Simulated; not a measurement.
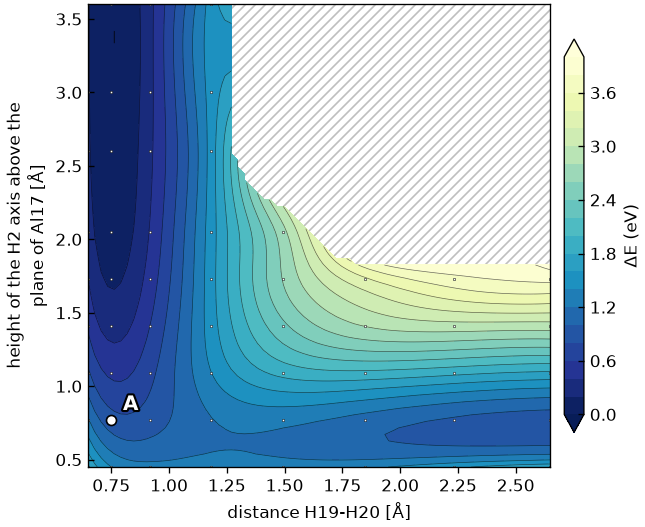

H₂ on an Al(101) slab cut from the P6_3/mmc phase, its upper half relaxed before the scan (18 atoms of substrate and one adsorbate in a 2 × 1 cell). H2 lies flat over one site of a rigid substrate while its bond length and height are varied; it sits over a bridge site, heights counted from the top plane, its axis along the first surface vector. First axis: distance H19-H20. Second axis: height of the H2 axis above the plane of Al17. The grid has 8 × 9 points. At 15 points there is no value (left out: too close to the surface, or the stretched molecule far from it). Points are written as (first, second). Energies are in eV, from the lowest grid point. Computed with an electronic-structure code, DFT PBE, scalar-relativistic, plane waves, PAW. Settings: cutoff 420 eV, k-mesh 5×3×1, gaussian smearing 0.1 eV, no spin polarisation.

The picture shows filled contours, dots at the grid points, one colour for all values above the top of the scale, hatched blanks where no value was computed, the point A. Between grid points the surface is interpolated.

Question: Which way does the force act at A, and how strong is it?

Answer: A, at (0.750 Å, 0.77 Å), is not a stationary point. The computed force is 1.5 eV for each Å towards larger values of distance H19-H20 and 1.2 eV for each Å towards larger values of the second coordinate.

PAW datasets: the set soft_1.

Timing: the run behind this (20 atoms in its input) took 30 min of wall time on one thread of Intel Xeon 6975P-C (Granite Rapids). The command was `dft run input.yaml --threads 1 --pin off --max-ram 3072MiB --backend cpu --events-out ev --progress --plain --runs-dir out`. The host was shared, so the time is rough. The program was a development build.
